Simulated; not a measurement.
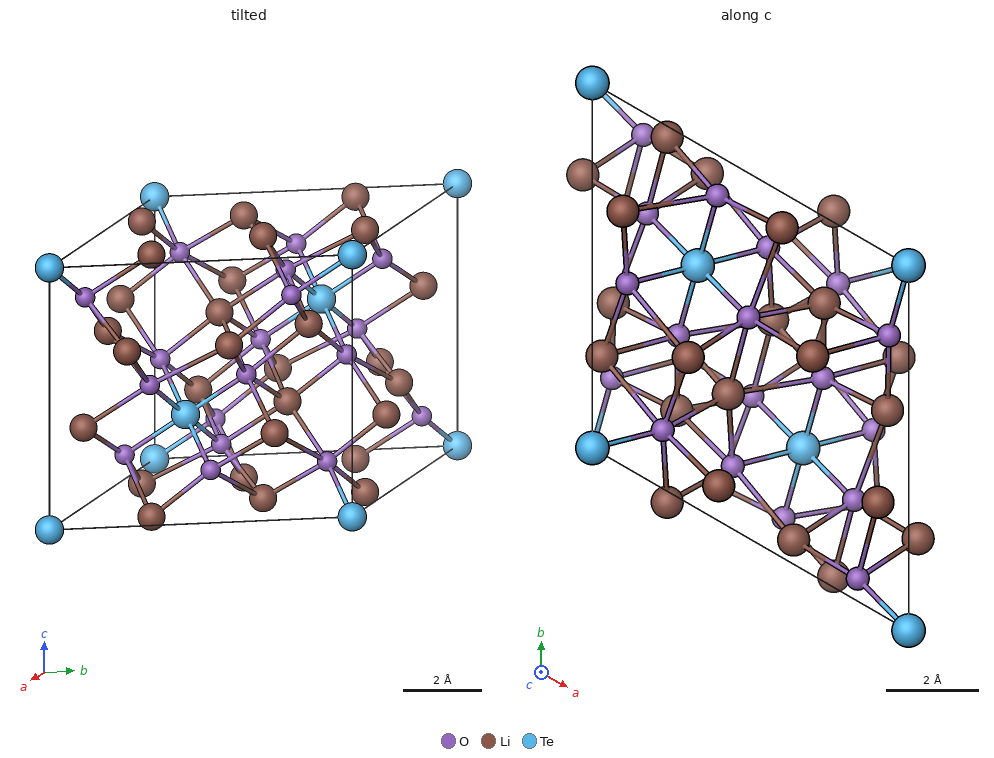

Structure drawing (ball-and-stick), viewed slightly off an axis and along the c axis. The wireframe shows the conventional unit cell. Cell: a = 7.98 Å, b = 7.98 Å, c = 7.02 Å, α = 90.00°, β = 90.00°, γ = 120.00°.

The structure is a structure as deposited in the Crystallography Open Database, scaled to 102.2 % of the listed volume; no relaxation was done. A calculation with the program used it as input.

Describe the arrangement of the atoms.

Answer. The structure is one of Li₆TeO₆. The lattice is rhombohedral (trigonal R) and the space group R-3 (No. 148). Cell content: 18 Li, 3 Te, 18 O, that is 3 formula units. The coordination, counted out to bonding distance, is Li 5, Te 6 and O 6.

The calculation used DFT, PAW plane waves, r2SCAN, with wavefunction cutoff 500 eV, k-points about 0.32 Å⁻¹ apart, Fermi-Dirac smearing of 0.015 eV, no spin polarisation.

Predict the gap.

Answer. An insulator at this level, with a gap of 3.74 eV on the k-mesh.

State the Bader charges by element.

Answer. Li +0.90 e; Te +3.38 e; O -1.46 e.

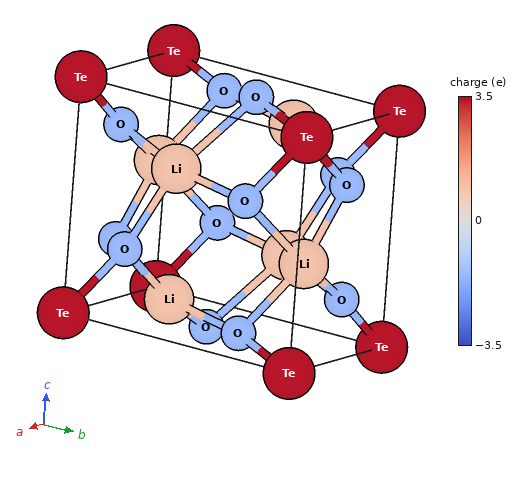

The atoms coloured by those charges. The run's cell of 13 atoms is drawn, so axes and origin can differ from the first picture.

Can this geometry be taken as optimised?

Answer. No. The largest force is 0.07 eV/Å, on Li. The pressure is -2.8 GPa, so the cell would contract.

The run behind this (13 atoms in its input) took 2 min on one thread of Intel Xeon 6975P-C (Granite Rapids), with a peak memory of 0.79 GiB. Command: `dft run input.yaml --threads 1 --pin off --max-ram 2560MiB --backend cpu --events-out ev --progress --plain --runs-dir out`. The host was shared with other jobs. The program was a development build.
